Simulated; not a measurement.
**CsI: density, localisation and related maps**

```yaml
crystal:
  lattice:
    - [4.59694, 0.00000, 0.00000]
    - [0.00000, 4.59694, 0.00000]
    - [0.00000, 0.00000, 4.59694]
  atoms:
    - { symbol: Cs, position: [0.00000, 0.00000, 0.00000] }
    - { symbol: I, position: [0.50000, 0.50000, 0.50000] }
```

Space group Pm-3m.

Method: Kohn-Sham DFT of a periodic cell, r2SCAN, spin-orbit coupling, built-in PAW.

Core electrons are frozen (PAW), and the valence fields are smoothed inside the atomic spheres.

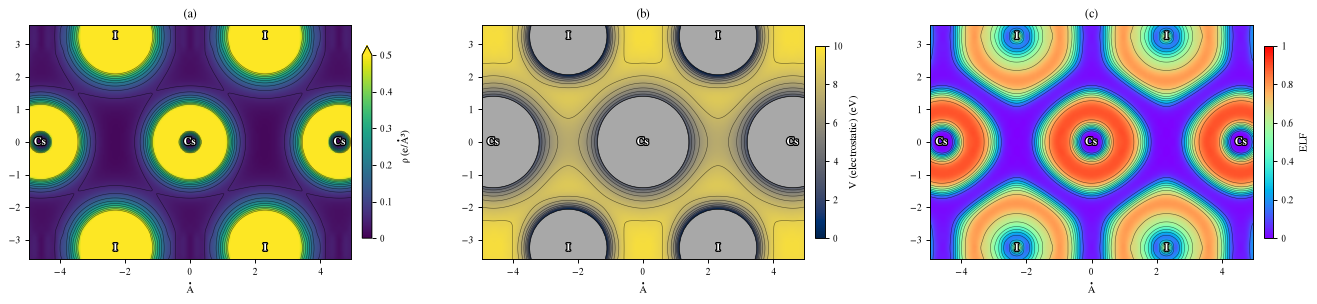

Figure 1. (a) valence pseudo-density; (b) electrostatic potential energy of an electron; (c) electron localisation function on the (11̄0) plane of the conventional cell. Grey discs cover the atomic cores in the potential map.

Q: Describe what can be read from this map.

A:
- Atoms in the plane: Cs and I.
- Cs–I (3.98 Å): ρ at the midpoint is about 0.05 e/Å³; the ELF peaks at about 0.80 in the valence shell of I, 1.3 Å from its nucleus, and drops to about 0.05 between the two atoms: a closed-shell, largely ionic contact.
- Between the atoms the lowest density in this plane is 0.01 e/Å³.
- The features right at Cs lie inside the PAW spheres, where the map follows smoothed inner orbitals and isn't to be read closely.
- Outside the cores the potential energy rises away from the atoms and is highest about 2.2 Å from the nearest atoms; its zero is arbitrary.

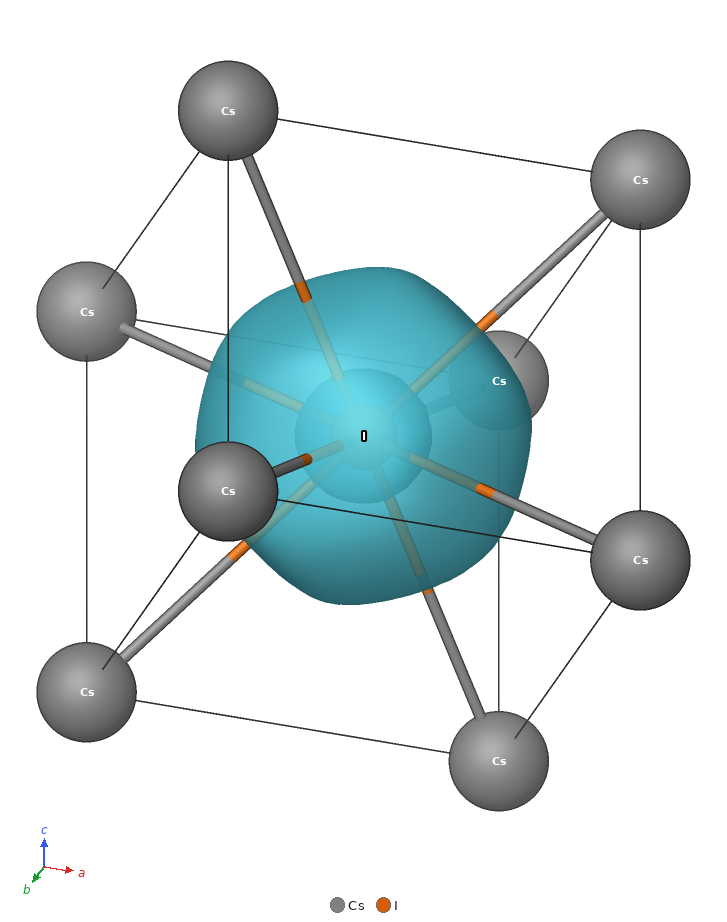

Figure 2. Isosurface of the ELF at 0.55 (cyan), seen at an oblique angle. Core shells and regions of very low density are left out. Sticks mark near contacts.

Q: Where are the electrons localised?

A: The ELF exceeds this value in one region wrapped around I (its valence shell), counted in one cell of 2 atoms. Any copies at cell faces, edges or corners count once.

Q: Does the calculation give a band gap?

A: It is gapped, with a Kohn–Sham gap of 4.3 eV on the k-point mesh (the band edges may lie off the mesh, which would make the gap smaller).

Timing: the r2SCAN single point with spin-orbit coupling behind this (2 atoms in its input) needed 17 s (wall time) on 2 threads of Arm Neoverse V2, with a peak memory of 0.8 GiB. Launch command: `dft run input.yaml --threads 2 --pin off --max-ram 5120MiB --backend cpu --events-out ev --progress --plain --runs-dir out`. The host was shared, so the time is rough. The program was a development build.
